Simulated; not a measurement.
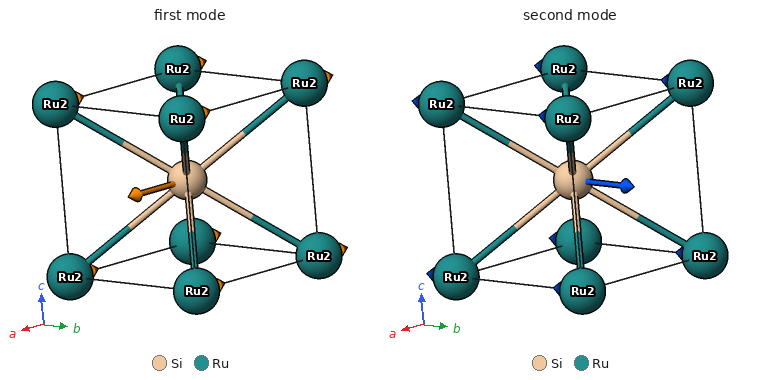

The system is SiRu (Pm-3m, No. 221; 2 atoms in the cell); the picture shows the reference structure; its two panels give the patterns of the first and the second mode as arrows. The energy is mapped over two normal modes frozen in (zone-centre modes of the 2-atom cell of this scan). First axis: amplitude of mode 4 (221 cm⁻¹), largest displacement. Second axis: amplitude of mode 5 (221 cm⁻¹), largest displacement. Nothing is relaxed (the cell and all other modes fixed). The scan uses an 11 × 11 grid; 21 points were computed and 100 follow by symmetry. Points are written as (first, second). Energies are in eV per cell, from the lowest grid point. Level of theory: DFT PBE, scalar-relativistic, plane waves, PAW. Settings: cutoff 420 eV, k-mesh 16×16×16, gaussian smearing 0.15 eV, no spin polarisation.

Its coordinates:

```xyz
2
Lattice="2.9360 0.0000 0.0000 0.0000 2.9360 0.0000 0.0000 0.0000 2.9360" Properties=species:S:1:pos:R:3 pbc="T T T"
Si    1.4680    1.4680    1.4680
Ru    0.0000    0.0000    0.0000
```

The input of one point:

```yaml
crystal:
  lattice:
    - [2.9359697289, 0.0, 0.0]
    - [0.0, 2.9359697289, 0.0]
    - [0.0, 0.0, 2.9359697289]
  atoms:
    - { symbol: Si, position: [0.5, 0.5, 0.5] }
    - { symbol: Ru, position: [0.0, 0.0, 0.0] }
basis:
  ecutwfc: 420
kpoints:
  mp_grid: { grid: [16, 16, 16] }
hamiltonian:
  xc: pbe
scf:
  occupations: { method: gaussian, width: 0.15 }
output:
  forces: true
  stress: true
  eigenvalues: true
```

Range: amplitude of mode 4 (221 cm⁻¹), largest displacement from −0.305 to 0.305 Å; amplitude of mode 5 (221 cm⁻¹), largest displacement from −0.305 to 0.305 Å.

What will the energy surface look like?

The lowest grid point is at (0.000 Å, 0.000 Å). No other kind of well shows on this grid. The highest grid point, (−0.305 Å, −0.305 Å), lies 1.14 eV above the lowest.

```csv
"second ↓, first →",−0.305,−0.244,−0.183,−0.122,−0.061,0.000,0.061,0.122,0.183,0.244,0.305
0.305,1.14,0.86,0.64,0.49,0.41,0.38,0.41,0.49,0.64,0.86,1.14
0.244,0.86,0.62,0.44,0.32,0.25,0.23,0.25,0.32,0.44,0.62,0.86
0.183,0.64,0.44,0.30,0.20,0.14,0.12,0.14,0.20,0.30,0.44,0.64
0.122,0.49,0.32,0.20,0.11,0.07,0.05,0.07,0.11,0.20,0.32,0.49
0.061,0.41,0.25,0.14,0.07,0.03,0.01,0.03,0.07,0.14,0.25,0.41
0.000,0.38,0.23,0.12,0.05,0.01,0.00,0.01,0.05,0.12,0.23,0.38
−0.061,0.41,0.25,0.14,0.07,0.03,0.01,0.03,0.07,0.14,0.25,0.41
−0.122,0.49,0.32,0.20,0.11,0.07,0.05,0.07,0.11,0.20,0.32,0.49
−0.183,0.64,0.44,0.30,0.20,0.14,0.12,0.14,0.20,0.30,0.44,0.64
−0.244,0.86,0.62,0.44,0.32,0.25,0.23,0.25,0.32,0.44,0.62,0.86
−0.305,1.14,0.86,0.64,0.49,0.41,0.38,0.41,0.49,0.64,0.86,1.14
```

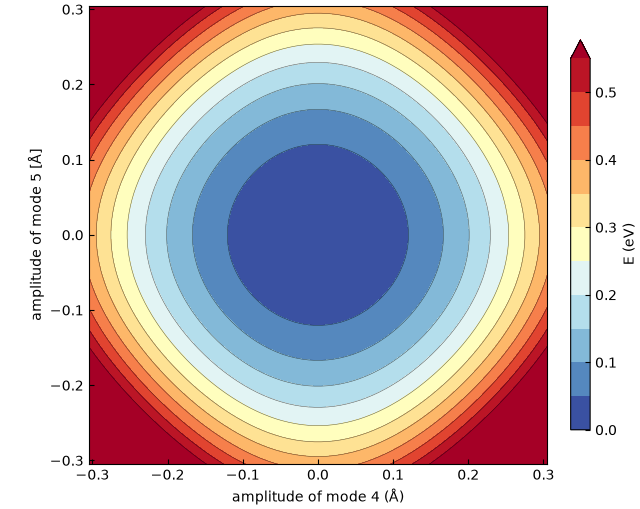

Drawn: filled contours, one colour for all values above the top of the scale. Between grid points the surface is interpolated.

Each point was launched as `dft run input.yaml --threads 1 --pin off --max-ram 2048MiB --backend cpu --events-out ev --progress --plain --runs-dir out`. The whole map (21 points run) took 8.3 min on 1 thread of Arm Neoverse V1, on a shared host.
